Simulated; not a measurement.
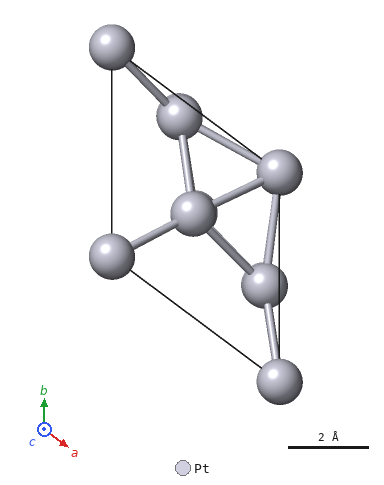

Ball-and-stick representation of a periodic structure, projected along the c axis. The edges of the unit cell are marked.

Edges and angles: a = 5.44 Å, b = 5.44 Å, c = 5.45 Å, α = 104.51°, β = 104.51°, γ = 119.86°.

The bonds drawn are Pt–Pt up to 3.01 Å (cut-off distances).

The composition is Pt.

> What is the topology of the bonding, in broad terms?

The bonds build a three-dimensional framework.

> Which symmetric structure lies closest to this one?

It is a distorted form of a primitive hexagonal structure, space group P6_3/mmc (No. 194) within 0.25 Å: hexagonal close-packed (Mg type).

It derives from a structure listed in the Materials Project. The cell was then strained or its atoms displaced on purpose. It was set up as input for a calculation with the program.

Run time: the PBEsol single point behind this (8 atoms in its input) lasted 13 s of wall time on 2 threads of AMD EPYC 9R45 (Zen 5), with a peak memory of 0.42 GiB. The host was shared, and the program was a development build.
